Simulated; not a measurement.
Single-point calculation of Zr8H2SO16 (part 1 of 2)

Zr8H2SO16 (slab, 27 atoms in the cell), computed with DFT PBE+D3(BJ), scalar-relativistic, plane waves, PAW, no spin polarisation.

The structure derives from an entry of the Crystallography Open Database. It belongs to a series of runs on one base structure; here: the whole at its places in the relaxed adsorbed structure. Figures and captions count atoms from 1; the log counts them from 0 in places.

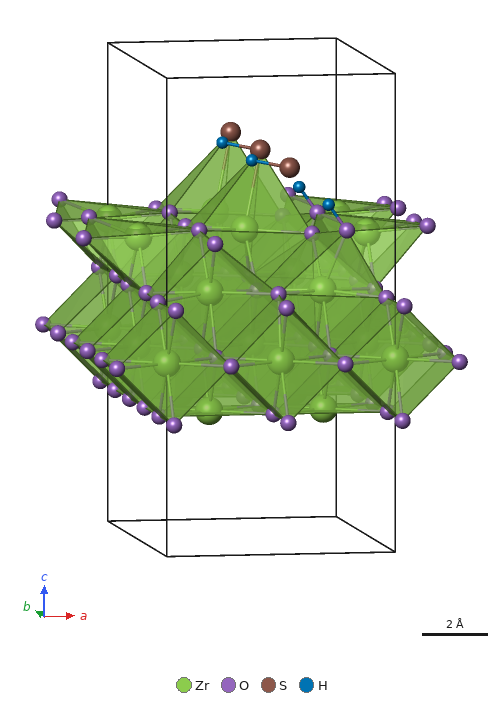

*The input geometry (polyhedral view of the 1 × 2 repeat of the cell, with the vacuum cut short, seen slightly off an axis; polyhedra are completed across the faces of the cell).*

**Input file**
```yaml
crystal:
  lattice:
    - [7.1949024976, 0.0, 0.0]
    - [0.0, 5.087564346, 0.0]
    - [0.0, 0.0, 24.3728768732]
  atoms:
    - { symbol: Zr, position: [0.25, 0.5, 0.3282337183] }
    - { symbol: Zr, position: [0.75, 0.5, 0.3282337183] }
    - { symbol: O, position: [0.5, 0.75, 0.3282337183] }
    - { symbol: O, position: [0.0, 0.75, 0.3282337183] }
    - { symbol: O, position: [0.5, 0.25, 0.3282337183] }
    - { symbol: O, position: [0.0, 0.25, 0.3282337183] }
    - { symbol: Zr, position: [0.5, 0.0, 0.4020340182] }
    - { symbol: Zr, position: [0.0, 0.0, 0.4020340182] }
    - { symbol: O, position: [0.75, 0.25, 0.4020340182] }
    - { symbol: O, position: [0.25, 0.25, 0.4020340182] }
    - { symbol: O, position: [0.75, 0.75, 0.4020340182] }
    - { symbol: O, position: [0.25, 0.75, 0.4020340182] }
    - { symbol: Zr, position: [0.7475829903, 0.5090943949, 0.4800243337] }
    - { symbol: Zr, position: [0.2500362753, 0.4831908116, 0.4805724333] }
    - { symbol: O, position: [0.0052302882, 0.725648038, 0.4752411629] }
    - { symbol: O, position: [0.488769854, 0.7204364472, 0.4759186725] }
    - { symbol: O, position: [-0.0094488987, 0.2273870912, 0.4745336414] }
    - { symbol: O, position: [0.5189369921, 0.2277714124, 0.482102167] }
    - { symbol: Zr, position: [0.0025270256, -0.0140357944, 0.5413953311] }
    - { symbol: Zr, position: [0.4664636297, -0.0263333468, 0.548502386] }
    - { symbol: O, position: [0.241999451, 0.2340706707, 0.5477900527] }
    - { symbol: O, position: [0.8308460024, 0.3246270187, 0.5596638029] }
    - { symbol: O, position: [0.2376911355, 0.7410566261, 0.55368287] }
    - { symbol: O, position: [0.7410070975, 0.812632935, 0.544937488] }
    - { symbol: S, position: [0.5513231082, 1.1024166692, 0.6467161571] }
    - { symbol: H, position: [0.7521316562, 1.3352566012, 0.59280035] }
    - { symbol: H, position: [0.408092715, 1.2722490391, 0.6530417412] }
basis:
  ecutwfc: 420
kpoints:
  mp_grid: { grid: [2, 3, 1] }
hamiltonian:
  xc: pbe
  dispersion: d3bj
scf:
  occupations: { method: gaussian, width: 0.05 }
output:
  forces: true
  eigenvalues: true
  write_density: true
  volumetric_format: npy
efield:
  axis: 3
  dipole_correction: true
  ramp_width: 0.04
```

Run as:
```bash
dft run input.yaml --threads 4 --pin off --max-ram 10240MiB --backend cpu --events-out ev --progress --plain --runs-dir out
```

**Output**
```
Engine: dft, aarch64-unknown-linux-gnu
Pseudopotentials: kind: paw
Pseudopotential: Zr, paw, valence charge 12, recommended cutoff 420 eV (normal), Zr.paw
Pseudopotential: O, paw, valence charge 6, recommended cutoff 420 eV (normal), O.paw
Pseudopotential: S, paw, valence charge 6, recommended cutoff 420 eV (normal), S.paw
Pseudopotential: H, paw, valence charge 1, recommended cutoff 420 eV (normal), H.paw
Functional definition: PBE
  parameter kappa = 0.804
  parameter beta = 0.06672455060314922
  exchange = pbe_x(kappa = kappa, mu = beta*pi^2/3)
  correlation = pbe_c(beta = beta)
Crystal: 27 atoms, lattice volume = 892.158 Å³
Basis set: ecut = 420 eV, 17461 PW (Γ), exchange–correlation on 100×72×360 points (8 copies of the dense FFT grid, shifted against one another)
Bands: 127, of which v1, the nominal top of the filled ones, is band 100 counted from 1 (99 counted from 0)
Symmetry: 1 space group operations
Space group: P1 (ITA 1), of the structure as read, at distance tolerance 9.6e-5 Å
k-points: 4 of 6 (time reversal used)
Non-local potential: Zr, projectors of the file, l = 0: 3, l = 1: 2, l = 2: 2, l = 3: 2
Non-local potential: O, projectors of the file, l = 0: 2, l = 1: 2, l = 2: 1
Non-local potential: S, projectors of the file, l = 0: 2, l = 1: 2, l = 2: 2
Non-local potential: H, projectors of the file, l = 0: 2, l = 1: 1
PAW form: soft (Blöchl's): semilocal exchange-correlation on the pseudo side does not see the compensation charge
PAW one-centre angular grid: Zr, 590 points (default); XC on 64 Gauss nodes
PAW one-centre angular grid: O, 110 points (default); XC on 64 Gauss nodes
PAW one-centre angular grid: S, 110 points (default); XC on 64 Gauss nodes
PAW one-centre angular grid: H, 110 points (default); XC on 64 Gauss nodes
Initial density: superposition of atomic densities (neutral atoms: chi_scale 0, normalization atom), corrected by the library's trained network
Initial wavefunctions: pseudopotential atomic-orbital guess
Functional: x = pbe(κ = 0.804, μ = 0.2195149727645171), c = pbe(β = 0.06672455060314922)
SCF iter   1: F=—  HF=-43523.581052 eV  |F-HF|=—  |Δ(HF+E_count)|=         —  Δρ=3.31e-3  dr2=1.20e-1  ethr=1.77e-3  p=-0.504 e·Å  D=-1.02e-1 V/Å  ΔV_dip=2.49 eV  dr2_dipole=2.99e-4  V_vac-E_F(+/−)=5.15/2.66 eV  ⟨swp⟩=7.0  Hψ=2347  notcnv=0  defer=6
efield: sawtooth ramp at fractional position 0.9706 (placed from the atoms, in the widest stretch of the axis that holds none; the zero of the levels goes with the place), width 0.0400; the density the first Hamiltonian is built on has a dipole p = -0.504 e·Å; the dipole correction subtracts the counter field D = -1.02e-1 V/Å, which shifts the + side's vacuum level by +2.49 eV against the − side's; the planar-averaged density in the ramp window peaks in size at 1.5e-5 e/Å³
preconditioner: auto → Resta (q_TF=auto, 2.126 Å⁻¹)  ε∞=2.9  [insulator: Δε(μ)=1.869 eV  Ē_g=10.452 eV  σ=0.050 eV  W_gap=1.00  n_scr=134 (ndim 8)  ℏωp=14.5 eV  f_vac=0.615  D(μ)=0.00/eV (n_scr^D=0)  ε∞_Penn≈2.9  vacuum switching on, ρ_ref=7.9e-3 e/Å³]
SCF iter   2: F=—  HF=-43523.565074 eV  |F-HF|=—  |Δ(HF+E_count)|=   1.60e-2  Δρ=2.17e-3  dr2=2.86e-2  ethr=6.02e-5  p=-0.511 e·Å  D=-1.04e-1 V/Å  ΔV_dip=2.52 eV  dr2_dipole=1.91e-5  V_vac-E_F(+/−)=5.14/2.61 eV  ⟨swp⟩=2.0  Hψ=841  notcnv=0  defer=83
SCF iter   3: F=—  HF=-43523.562421 eV  |F-HF|=—  |Δ(HF+E_count)|=   2.65e-3  Δρ=8.53e-4  dr2=5.46e-3  ethr=1.43e-5  p=-0.515 e·Å  D=-1.04e-1 V/Å  ΔV_dip=2.54 eV  dr2_dipole=1.82e-5  V_vac-E_F(+/−)=5.21/2.66 eV  ⟨swp⟩=2.0  Hψ=656  notcnv=0  defer=83
SCF iter   4: F=—  HF=-43523.563502 eV  |F-HF|=—  |Δ(HF+E_count)|=   1.08e-3  Δρ=3.22e-4  dr2=8.09e-4  ethr=2.73e-6  p=-0.514 e·Å  D=-1.04e-1 V/Å  ΔV_dip=2.54 eV  dr2_dipole=4.68e-6  V_vac-E_F(+/−)=5.22/2.68 eV  ⟨swp⟩=2.5  Hψ=655  notcnv=0  defer=83
SCF iter   5: F=—  HF=-43523.563731 eV  |F-HF|=—  |Δ(HF+E_count)|=   2.29e-4  Δρ=1.08e-4  dr2=1.03e-4  ethr=4.04e-7  p=-0.517 e·Å  D=-1.05e-1 V/Å  ΔV_dip=2.56 eV  dr2_dipole=1.71e-6  V_vac-E_F(+/−)=5.25/2.70 eV  ⟨swp⟩=2.0  Hψ=792  notcnv=0  defer=83
SCF iter   6: F=—  HF=-43523.563749 eV  |F-HF|=—  |Δ(HF+E_count)|=   1.75e-5  Δρ=4.62e-5  dr2=1.70e-5  ethr=5.17e-8  p=-0.517 e·Å  D=-1.05e-1 V/Å  ΔV_dip=2.55 eV  dr2_dipole=4.51e-8  V_vac-E_F(+/−)=5.25/2.70 eV  ⟨swp⟩=2.8  Hψ=707  notcnv=0  defer=83
SCF iter   7: F=—  HF=-43523.563324 eV  |F-HF|=—  |Δ(HF+E_count)|=   4.25e-4  Δρ=1.77e-5  dr2=2.87e-6  ethr=8.52e-9  p=-0.516 e·Å  D=-1.05e-1 V/Å  ΔV_dip=2.55 eV  dr2_dipole=2.49e-8  V_vac-E_F(+/−)=5.25/2.70 eV  ⟨swp⟩=2.2  Hψ=746  notcnv=0  defer=83
SCF iter   8: F=—  HF=-43523.563325 eV  |F-HF|=—  |Δ(HF+E_count)|=   5.52e-7  Δρ=6.87e-6  dr2=3.95e-7  ethr=1.43e-9  p=-0.516 e·Å  D=-1.05e-1 V/Å  ΔV_dip=2.55 eV  dr2_dipole=4.70e-9  V_vac-E_F(+/−)=5.26/2.70 eV  ⟨swp⟩=2.5  Hψ=719  notcnv=0  defer=83
SCF iter   9: F=-43523.563325 eV  HF=-43523.563325 eV  |F-HF|=1.12e-8  |Δ(HF+E_count)|=   1.43e-7  Δρ=3.15e-6  dr2=7.66e-8  ethr=5.00e-11  p=-0.516 e·Å  D=-1.05e-1 V/Å  ΔV_dip=2.55 eV  dr2_dipole=4.38e-10  V_vac-E_F(+/−)=5.26/2.70 eV  ⟨swp⟩=17.2  Hψ=2728  notcnv=0
SCF 1 converged in 9 iterations: F = -43523.563325 eV  dr2 = 7.66e-8
  greatest PAW one-centre occupation: 0.995 electrons in one spin orbital (limit 2), on the Zr atom at site 19 (counted from 0), in its partial waves of l = 0
```

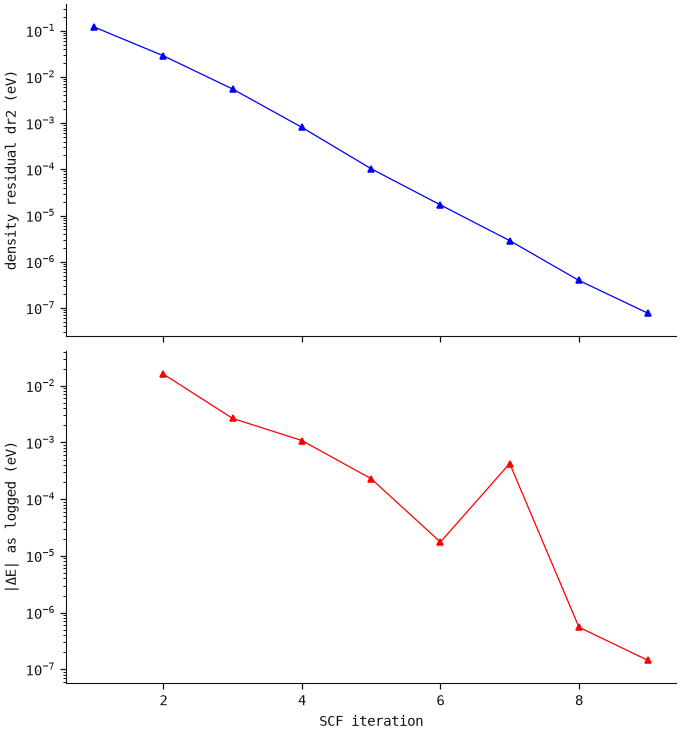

*Convergence of the self-consistent field: density residual dr2 and size of the energy change against the SCF iteration.*

The residual falls at every step.

```
SCF converged after 9 iterations
Free energy (F): -43523.563325 eV
Harris-Foulkes:  -43523.563325 eV  (|F-HF|=1.12e-8)
Internal energy: -43523.563325 eV  (E = F + TS)
E sigma→0 (E₀):  -43523.563325 eV
Fermi energy:    1.491618 eV
Dipole field:    D = -0.104731 V/Å  (p = -0.516364 e·Å, saw-weighted, corrected)
Work function:   Φ+ = 5.2557 eV   Φ− = 2.7031 eV
Levels:          The Fermi level and band energies are counted from a zero that moves with the ramp; work functions are not
--- Per-component energies (eV) ---
  E_band       = -2889.629432
  E_kinetic    = 5609.898040
  E_local      = -199319.747642  (includes V_loc(G=0)·N_el)
  E_nonlocal   = 1405.241575
  E_hartree    = 96900.511259
  E_xc         = -2600.702804
  E_vxc        = -3159.305235  (∫ρ·V_xc dr)
  E_paw        = -26751.028862  (= ΣΔE_a)
  E_vpaw       = -1204.742409  (= ΣTr[D̂ρ^β])
  E_aug_tail   = 0.037267  (compensation charges beyond the density's cutoff)
  E_efield     = 0.027040  (sawtooth field / dipole correction)
  E_vefield    = -22.049909  (∫n·V_field dr)
  E_ewald      = 81236.956185
  E_disp       = -4.755383  (pairwise vdW)
  E_smearing   = -0.000000  (= −TS)
  E_closure    = 0.000000  (closes the sum)
  Σ components = -43523.563325   (vs F -43523.563325, Δ=0.00e0)
--- Forces (eV/Å), atoms counted from 1 ---
  atom   1  Zr    -0.10045735     0.32166816     4.23877321
  atom   2  Zr     0.09688189    -0.09101227     4.19632189
  atom   3  O      0.08257785    -0.89578010    -0.92010334
  atom   4  O     -0.09106923    -1.09321242    -1.16231510
  atom   5  O     -0.06210915     0.82537046    -0.87526320
  atom   6  O      0.06899481     0.86480702    -0.89188988
  atom   7  Zr     0.07627110    -0.24340243    -2.06633009
  atom   8  Zr     0.01211591    -0.35293728    -2.74477812
  atom   9  O     -0.33068103     0.80474259    -0.32357815
  atom  10  O      0.41078113     0.44284854     0.55605505
  atom  11  O     -0.12381929    -0.31009820     0.41590649
  atom  12  O     -0.03994085    -0.28048959    -0.42588760
  atom  13  Zr     0.00801349     0.01791214     0.01277079
  atom  14  Zr    -0.00406524    -0.01904909     0.00367288
  atom  15  O     -0.00595234     0.00281206    -0.00463492
  atom  16  O      0.00698570     0.00022581    -0.00547176
  atom  17  O      0.00670586     0.00335009    -0.00403982
  atom  18  O     -0.00418118     0.00619094     0.00052371
  atom  19  Zr     0.00841520     0.00480534     0.00794705
  atom  20  Zr    -0.00956225     0.01061187     0.00263764
  atom  21  O     -0.00223267    -0.00038099    -0.00045157
  atom  22  O     -0.02607165     0.00354695     0.01018378
  atom  23  O      0.00163296    -0.00225197    -0.00538503
  atom  24  O      0.00123438    -0.01407524    -0.00614804
  atom  25  S      0.00566530     0.00113775     0.00166174
  atom  26  H      0.01307018    -0.00498793    -0.00461855
  atom  27  H      0.00079138    -0.00230274    -0.00559164
  max |Σ_I F_I| component: 4.95e-5 eV/Å
--- Band table (eV) ---
```

Cost: the PBE+D3(BJ) single point behind this (27 atoms in its input) took 22 s of wall time on 4 threads of Arm Neoverse V1, with a peak memory of 2 GiB. The host was shared, and the program was a development build.
